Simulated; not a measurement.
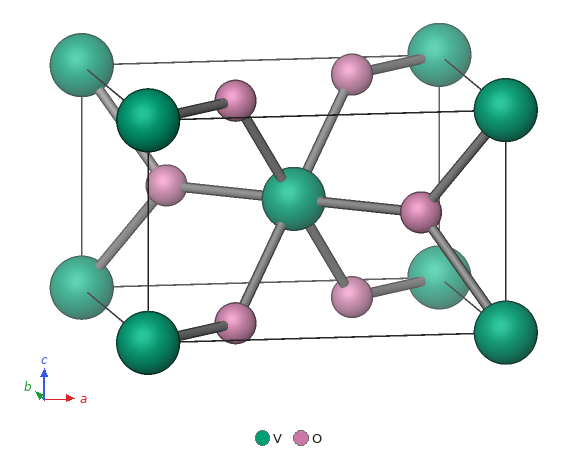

Drawn in the ball-and-stick manner and seen slightly off an axis. Thin lines show the conventional unit cell, with boundary atoms drawn in all their periodic places. Cell: a = 4.58 Å, b = 4.58 Å, c = 2.84 Å, α = 90.00°, β = 90.00°, γ = 90.00°.

Its origin is an entry, possibly a prediction, of the Crystallography Open Database. Earlier steps of the study may have refined or changed the cell and positions. It was the input of a calculation with the program.

**In words:**

This is VO2. The symmetry is that of P4_2/mnm (No. 136), on a primitive tetragonal lattice. Among the common structure types it is rutile. In the cell are 2 V, 4 O, which makes 2 formula units. Each V has six O in an octahedral arrangement at about 1.9 Å. Each O atom is coordinated by three V at about 1.9 Å. Some metal-metal contacts may not be counted. The bonds build a three-dimensional framework.

The calculation used DFT PBEsol, scalar-relativistic, plane waves, PAW, with a 420 eV plane-wave basis, k-points about 0.18 Å⁻¹ apart, Gaussian smearing of 0.1 eV, collinear spins.

**Which atoms carry magnetic moments in this run, and how do they order?**

The state reached is ferromagnetic. Sizes: V 0.8 μB; net moment 2.0 μB in the run's cell of 6 atoms.

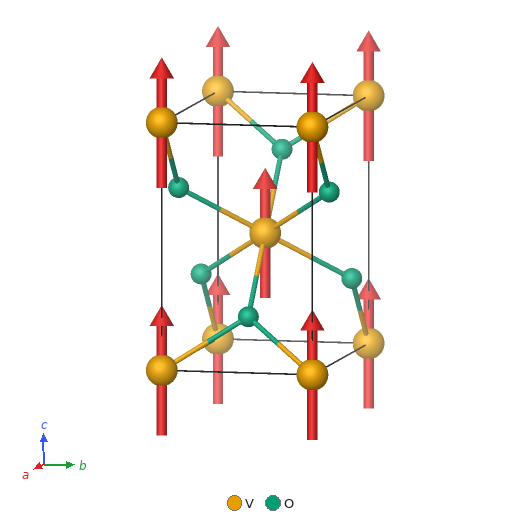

Site moments above 0.25 μB as arrows, small induced ones on non-metal atoms left out (red along the largest or up, blue against, purple across). The run's cell of 6 atoms is drawn, so axes and origin can differ from the first picture.

**What does the calculation say: metal or gapped?**

No gap: in this calculation bands cross the Fermi level.

**State the Bader charges by element.**

V +2.09 e; O -1.05 e.

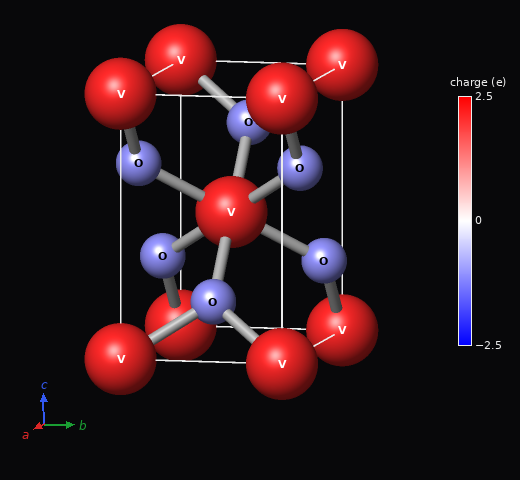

The atoms coloured by those charges. The run's cell of 6 atoms is drawn, so axes and origin can differ from the first picture.

**Are forces and stress small enough to call this relaxed?**

No. The largest force is 0.06 eV/Å, on O. The pressure is -8.0 GPa, so the cell would contract.

Timing: the PBEsol single point behind this (6 atoms in its input) needed 2.5 min of wall time on 2 threads of Arm Neoverse V1, with a peak memory of 1.5 GiB. The command was `dft run input.yaml --threads 2 --pin off --max-ram 5120MiB --backend cpu --events-out ev --progress --plain --runs-dir out`. The host was shared, and the program was a development build.
